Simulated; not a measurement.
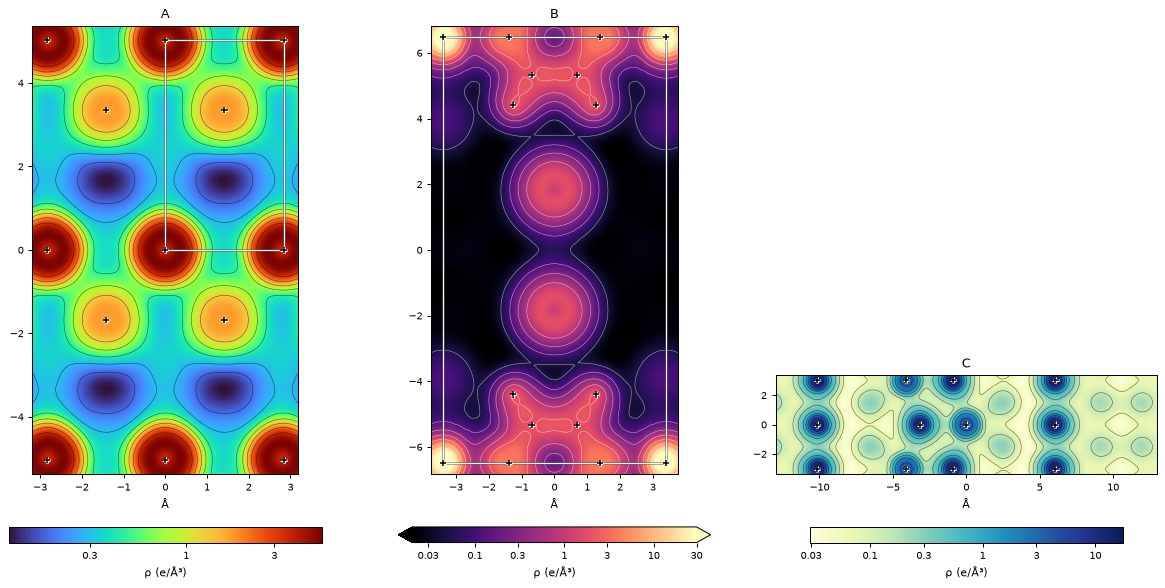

The valence pseudo-density of 3 systems, each on a plane through atoms (crosses mark nuclei in the plane).

All numbers below come from an electronic-structure code, DFT PBE+D3(BJ), scalar-relativistic, plane waves, PAW.

System 1: CuH₄C₄N₂Cl₂, the (101) plane of the conventional cell. Space group C2/m; spin-polarised.

```
Cu H C N Cl
1.0
    11.93196    0.00000   -0.18587
     0.00000    6.80236    0.00000
    -0.43844    0.00000    3.70004
Cu H C N Cl
2 8 8 4 4
Direct
  0.00000 0.00000 0.00000
  0.50000 0.50000 0.00000
  0.16285 0.31535 0.85722
  0.66285 0.81535 0.85722
  0.33715 0.81535 0.14278
  0.83715 0.31535 0.14278
  0.33715 0.18465 0.14278
  0.83715 0.68465 0.14278
  0.16285 0.68465 0.85722
  0.66285 0.18465 0.85722
  0.09043 0.39780 0.92424
  0.59043 0.89780 0.92424
  0.40957 0.89780 0.07576
  0.90957 0.39780 0.07576
  0.40957 0.10220 0.07576
  0.90957 0.60220 0.07576
  0.09043 0.60220 0.92424
  0.59043 0.10220 0.92424
  0.00000 0.29638 0.00000
  0.50000 0.79638 0.00000
  0.00000 0.70362 0.00000
  0.50000 0.20362 0.00000
  0.15362 0.00000 0.44109
  0.65362 0.50000 0.44109
  0.34638 0.50000 0.55891
  0.84638 0.00000 0.55891
```

System 2: WC, the (110) plane of the conventional cell. Space group P-6m2.

```
W C
1.0
     2.90191    0.00000    0.00000
    -1.45095    2.51312    0.00000
     0.00000    0.00000    2.83267
W C
1 1
Direct
  0.00000 0.00000 0.00000
  0.66667 0.33333 0.50000
```

System 3: YTe₃, the (101) plane of the conventional cell. Space group Cmcm; a structure from a database of computed crystals, not necessarily the ambient phase.

```
CELL_PARAMETERS angstrom
4.29696 0.00000 0.00000
0.00000 25.25687 0.00000
0.00000 0.00000 4.27680
ATOMIC_POSITIONS crystal
Y 0.00000 0.83085 0.25000
Y 0.50000 0.33085 0.25000
Y 0.00000 0.16915 0.75000
Y 0.50000 0.66915 0.75000
Te 0.00000 0.07091 0.25000
Te 0.50000 0.57091 0.25000
Te 0.00000 0.92909 0.75000
Te 0.50000 0.42909 0.75000
Te 0.00000 0.42887 0.25000
Te 0.50000 0.92887 0.25000
Te 0.00000 0.57113 0.75000
Te 0.50000 0.07113 0.75000
Te 0.00000 0.70564 0.25000
Te 0.50000 0.20564 0.25000
Te 0.00000 0.29436 0.75000
Te 0.50000 0.79436 0.75000
```

Match each panel to its system.

Panel A is system 2, WC: the plane holds W and C. W–C (2.19 Å): ρ is about 0.67 e/Å³ halfway. Panel B is system 1, CuH₄C₄N₂Cl₂: the plane holds Cu, H, C and N. C–H (1.09 Å): ρ at the midpoint is about 2.1 e/Å³. Panel C is system 3, YTe₃: the plane holds Y and Te. Te–Te (3.03 Å): ρ at the midpoint is about 0.29 e/Å³.

Time and hardware: 3 timed runs behind this (PBE+D3(BJ) cell relaxation; inputs of 2 to 13 atoms) needed 13 s to 5.1 min of wall time each, on 2 to 4 threads of Arm Neoverse V1 or Intel Xeon Platinum 8488C (Sapphire Rapids). Launch command of the longest: `dft run input.yaml --threads 2 --pin off --max-ram 5120MiB --backend cpu --events-out ev --progress --plain --runs-dir out`. The hosts were shared, and the program was a development build.
